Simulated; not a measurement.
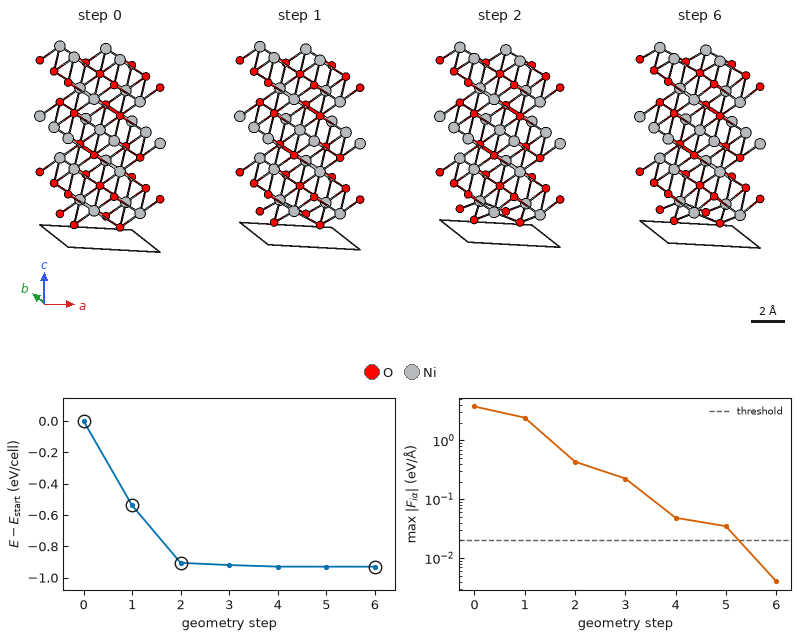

Frames of a relaxation of a slab of composition NiO (cut from the Fm-3m phase), marked on the history of the run. A ball-and-stick model of the 2 × 2 repeat of the cell, outlined in the plane, without the vacuum, seen slightly off an axis.

Case: (1 1 1) slab, atoms relaxed. The slab is the (1 1 1) face of NiO.

Computed with DFT PBEsol, scalar-relativistic, plane waves, PAW. Settings: plane-wave cutoff 420 eV; k-point mesh 12 × 12 × 1; occupations gaussian; smearing width 0.1 eV; collinear spin; dipole correction; atoms relaxed in a fixed cell; force threshold 0.02 eV/Å; at most 60 steps.

Q: What happens along the run?

A: Over 6 geometry steps the energy falls by 0.929 eV per cell of the calculation. Largest force component: 3.8 eV/Å at the start, 0.004 eV/Å at the end. An O atom moves most relative to the structure's centre: 0.26 Å along the normal (+c). By element the largest moves are O 0.26 Å, Ni 0.12 Å. The cell stays as it was. Some distances before and after: Ni–O 2.058 → 1.862 Å, Ni–O 2.058 → 1.970 Å, Ni–O 2.058 → 2.144 Å, Ni–O 2.058 → 2.115 Å. Bond angles that change, for instance: O–Ni–O 180.0° → 167.1°, O–Ni–O 90.0° → 102.8°, Ni–O–Ni 90.0° → 102.8°. The program noted that the starting moments weren't kept. The run may lie on a higher electronic state than the lowest, so the end point isn't shown to be the ground-state structure. Cost: 30 min on 1 thread of AMD EPYC 7R43 64-Core Processor (Zen 3) (shared host), peak memory 1.6 GiB. From step 0 to 1: an O atom moves most (0.15 Å), energy −0.538 eV per cell of the calculation. From step 1 to 2: an O atom moves most (0.16 Å), energy −0.366 eV per cell of the calculation. From step 2 to 6: an O atom moves most (0.06 Å), energy −24.4 meV per cell of the calculation.
